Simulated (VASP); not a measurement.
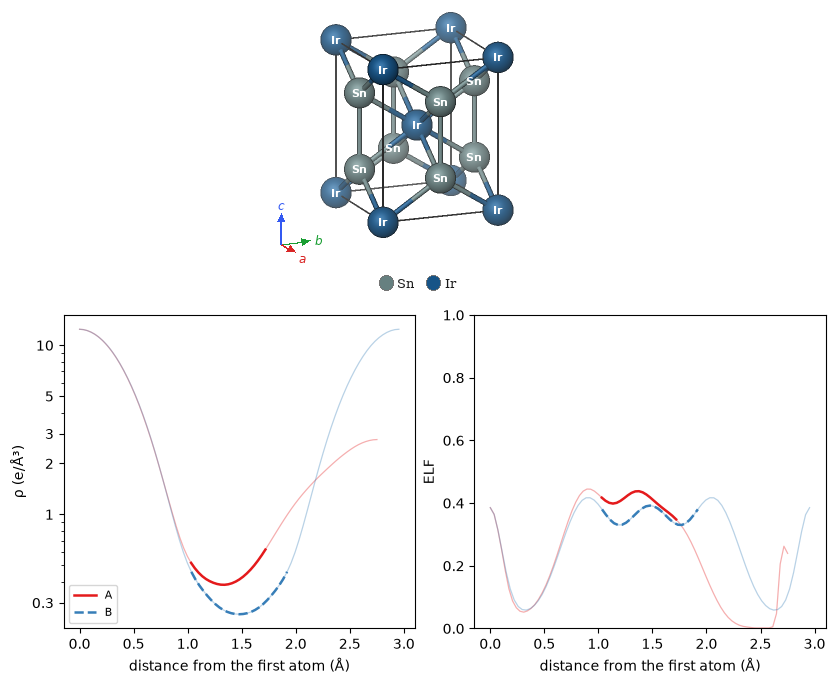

*Sn2Ir. Valence charge density (pseudo) and electron localisation function along straight lines between neighbouring atoms. Thin, pale parts lie inside the atomic spheres. The structure is drawn too.*

Space group I4/mmm; computed pressure about 6 GPa in this cell.

Computed with VASP, Kohn-Sham DFT of a periodic cell, PBE, VASP PAW PBE potentials, recommended.

The density is the valence pseudo-density of a PAW calculation; it isn't the true density close to the nuclei.

```
Sn Ir
1.0
     3.28227   -3.28227    0.00000
     3.28227    3.28227    0.00000
     0.00000    0.00000    5.90809
Sn Ir
4 2
Direct
  0.00000 0.50000 0.25000
  0.50000 0.00000 0.75000
  0.50000 0.00000 0.25000
  0.00000 0.50000 0.75000
  0.00000 0.00000 0.00000
  0.50000 0.50000 0.50000
```

Q: Which curve belongs to which contact (Sn–Ir and Sn–Sn)? The first atom named is at distance zero.

A: Curve A: Sn–Ir (2.75 Å): ρ is about 0.39 e/Å³ halfway; the ELF is about 0.45 at the midpoint. Curve B: Sn–Sn (2.95 Å): ρ is about 0.26 e/Å³ halfway; the ELF is about 0.40 at the midpoint.

Cost: the PBE single point behind this (3 atoms in its input) took 38 s (wall time) on one MPI rank of Intel Xeon Platinum 8488C (Sapphire Rapids). Command: `mpirun -np 1 vasp_std > vasp.out`. The host was shared, so the time is rough.
